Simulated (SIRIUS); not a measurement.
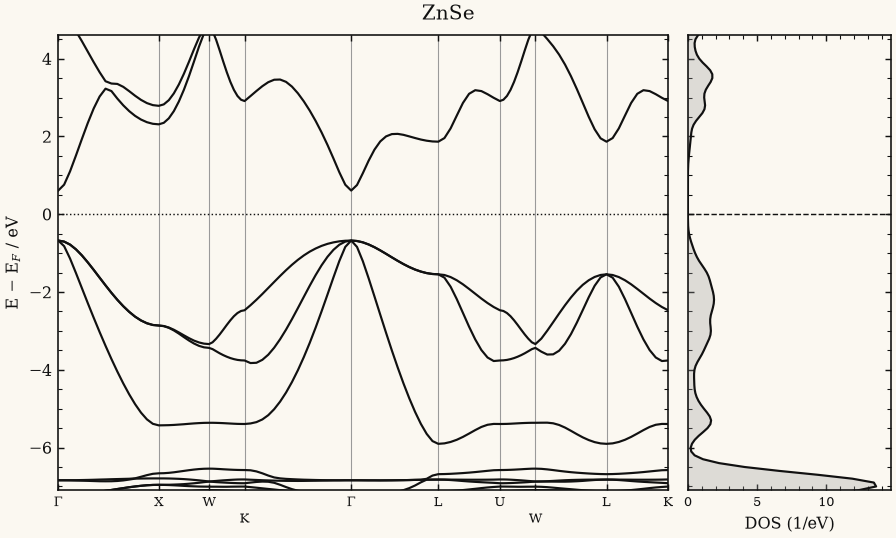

Band structure and density of states. Energies are counted from the Fermi level. The path runs straight from each named point to the next. The DOS curve is built from the levels of the k mesh with Gaussians 0.55 eV wide, which also blur the band edges; ripples of that width can come from the mesh.

**Which Bravais lattice do the labels of the path belong to?**

A face-centred cubic lattice: the path Γ–X–W–K–Γ–L–U–W–L–K runs through the special points of its Brillouin zone.

System: zincblende ZnSe, space group F-43m (No. 216), 2 atoms in the primitive cell; cubic a = 5.668 Å.

Method: PBE, all-electron FP-LAPW (Koelling-Harmon valence), no spin polarisation, no spin-orbit coupling, 8×8×8 k mesh (SIRIUS 7.12.0).

**What does the band structure say about the gap?**

The bands leave a gap. The gap along this path is 1.29 eV and direct: both edges lie at Γ.

**How many bands meet at the valence-band top?**

Three bands meet at the valence-band top at Γ: it is triply degenerate (spin aside).

**What are the direct gaps at K, U and X?**

The direct gaps are 5.38 eV at K, 5.38 eV at U and 5.17 eV at X.

Spin-orbit coupling is left out, which matters for Se. LDA, GGA and most meta-GGA functionals understate gaps.

The PBE band structure behind this (2 atoms in its input) needed 70 s (wall time) on one thread of Arm Neoverse V1. The host was shared with other jobs, which can slow a run.
